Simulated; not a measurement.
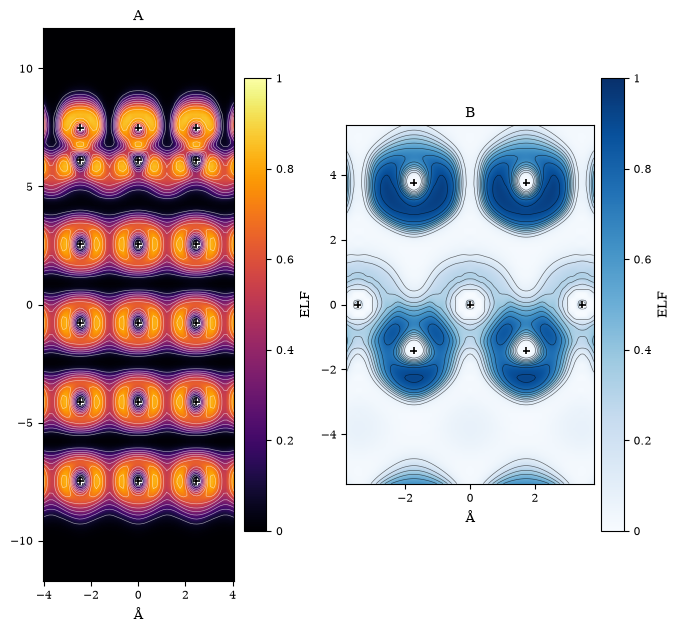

The ELF of 2 systems, each on a plane through atoms (crosses mark nuclei in the plane).

The calculation used an electronic-structure code, DFT PBE+D3(BJ), scalar-relativistic, plane waves, PAW.

System 1: C10O (slab), the (100) plane of the calculation cell, a cut from vacuum to vacuum. 

```
C O
1.0
     2.46498    0.00000    0.00000
    -1.23249    2.13474    0.00000
     0.00000    0.00000   32.47687
C O
10 1
Direct
  0.00000 0.00000 0.26172
  0.66667 0.33333 0.26172
  0.00000 0.00000 0.36547
  0.33333 0.66667 0.36547
  0.00000 0.00000 0.46850
  0.66667 0.33333 0.46851
  0.00000 0.00000 0.57127
  0.33333 0.66667 0.57131
  0.00000 0.00000 0.68078
  0.66667 0.33333 0.66993
  0.00000 0.00000 0.72341
```

System 2: GeS2, the (100) plane of the conventional cell. Space group P4₂/nmc; a structure from a database of computed crystals, not necessarily the ambient phase; changed on purpose from its base cell (volume × 0.94, shape and atoms relaxed); computed pressure about 2 GPa in this cell.

```
CELL_PARAMETERS angstrom
3.46074 0.00000 0.00000
0.00000 3.46074 0.00000
0.00000 0.00000 10.34080
ATOMIC_POSITIONS crystal
Ge 0.00000 0.00000 0.50000
Ge 0.50000 0.50000 0.00000
S 0.00000 0.50000 0.86246
S 0.00000 0.50000 0.36246
S 0.50000 0.00000 0.63754
S 0.50000 0.00000 0.13754
```

### Which map belongs to which system?

Panel A is system 1, C10O: the plane holds C and O. C–O (1.38 Å): the ELF peaks at about 0.85 between the atoms. Panel B is system 2, GeS2: the plane holds Ge and S. Ge–S (2.24 Å): the ELF peaks at about 0.85 in the valence shell of S, 0.9 Å from its nucleus, and is about 0.75 at the midpoint.

Wall time of the runs: PBE+D3(BJ) fixed-volume relaxation (6 atoms), 32 s; PBE+D3(BJ) relaxation (11 atoms), 70 s. They ran on one thread of Intel Xeon Platinum 8488C (Sapphire Rapids). Launch command: `dft run input.yaml --threads 1 --pin off --max-ram 2560MiB --backend cpu --events-out ev --progress --plain --runs-dir out`. This isn't a like-for-like benchmark. The hosts were shared, so the times are rough. The program was a development build.
